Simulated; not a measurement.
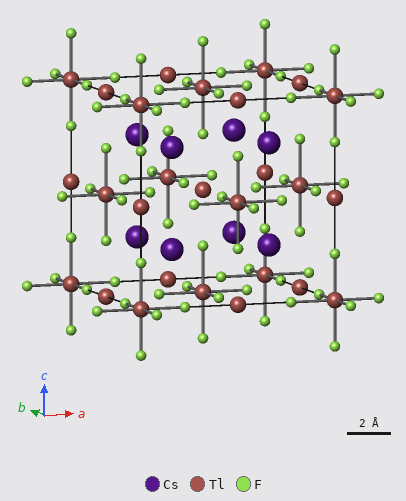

Phonons of solid CsTlF3, space group Fm-3m (No. 225), at the zone centre. A ball-and-stick model of the conventional cell (4 times the calculation's cell), seen slightly off an axis. Lengths and directions refer to the drawn axes. Only the shorter bonds are drawn.

Computed with DFT PBE, scalar-relativistic, plane waves, PAW.

Input
```yaml
crystal:
  lattice:
    - [0.0, 4.8782420343, 4.8782420343]
    - [4.8782420343, 0.0, 4.8782420343]
    - [4.8782420343, 4.8782420343, 0.0]
  atoms:
    - { symbol: Cs, position: [0.75, 0.75, 0.75] }
    - { symbol: Cs, position: [0.25, 0.25, 0.25] }
    - { symbol: Tl, position: [0.5, 0.5, 0.5] }
    - { symbol: Tl, position: [0.0, 0.0, 0.0] }
    - { symbol: F, position: [0.773500108, 0.226499892, 0.226499892] }
    - { symbol: F, position: [0.226499892, 0.226499892, 0.773500108] }
    - { symbol: F, position: [0.226499892, 0.773500108, 0.773500108] }
    - { symbol: F, position: [0.226499892, 0.773500108, 0.226499892] }
    - { symbol: F, position: [0.773500108, 0.226499892, 0.773500108] }
    - { symbol: F, position: [0.773500108, 0.773500108, 0.226499892] }
basis:
  ecutwfc: 420
kpoints:
  mp_grid: { grid: [6, 6, 6] }
hamiltonian:
  xc: pbe
scf:
  occupations: { method: gaussian, width: 0.05 }
output:
  eigenvalues: true
phonons:
  method: fd
  supercell: [1, 1, 1]
  amplitude: 0.02
  eigenvectors: true
  dielectric: false
```

Run as
```bash
dft run input.yaml --threads 2 --pin off --max-ram 5120MiB --backend cpu --events-out ev --progress --plain --runs-dir out
```

Frequencies are those without the non-analytic (LO–TO) term.

Question: Which optical modes does it have, at what frequencies, and is it stable there?

Answer: The calculation's cell holds 10 atoms, so there are 27 optical modes, in 10 levels. The optical modes span T₁g + 4T₁u + 2T₂g + T₂u + E_g + A₁g. One level is unstable (imaginary frequency).

```json
{"level": "1", "symmetry": "T₁g", "frequency (cm⁻¹)": "58i", "activity": "silent"}
{"level": "2", "symmetry": "T₁u", "frequency (cm⁻¹)": "28", "activity": "infrared-active"}
{"level": "3", "symmetry": "T₂g", "frequency (cm⁻¹)": "34", "activity": "Raman-active"}
{"level": "4", "symmetry": "T₁u", "frequency (cm⁻¹)": "67", "activity": "infrared-active"}
{"level": "5", "symmetry": "T₂u", "frequency (cm⁻¹)": "69", "activity": "silent"}
{"level": "6", "symmetry": "T₁u", "frequency (cm⁻¹)": "134", "activity": "infrared-active"}
{"level": "7", "symmetry": "T₂g", "frequency (cm⁻¹)": "146", "activity": "Raman-active"}
{"level": "8", "symmetry": "E_g", "frequency (cm⁻¹)": "293", "activity": "Raman-active"}
{"level": "9", "symmetry": "T₁u", "frequency (cm⁻¹)": "336", "activity": "infrared-active"}
{"level": "10", "symmetry": "A₁g", "frequency (cm⁻¹)": "398", "activity": "Raman-active"}
```

The modes drawn as arrows (one member of each degenerate set), 6 of the levels:

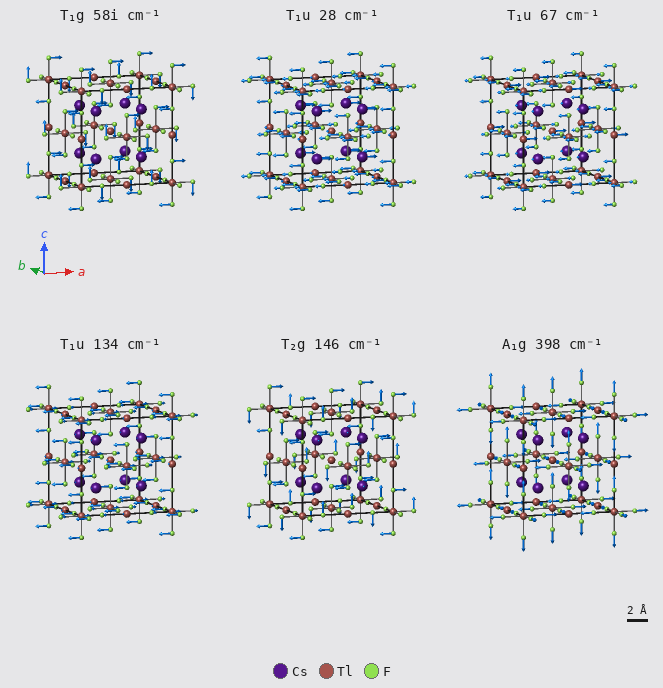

Time and hardware: the PBE phonon run behind this took 88 s on 2 threads of Intel Xeon Platinum 8375C (Ice Lake), with a peak memory of 0.99 GiB. The host was shared, so the time is rough. The program was a development build.
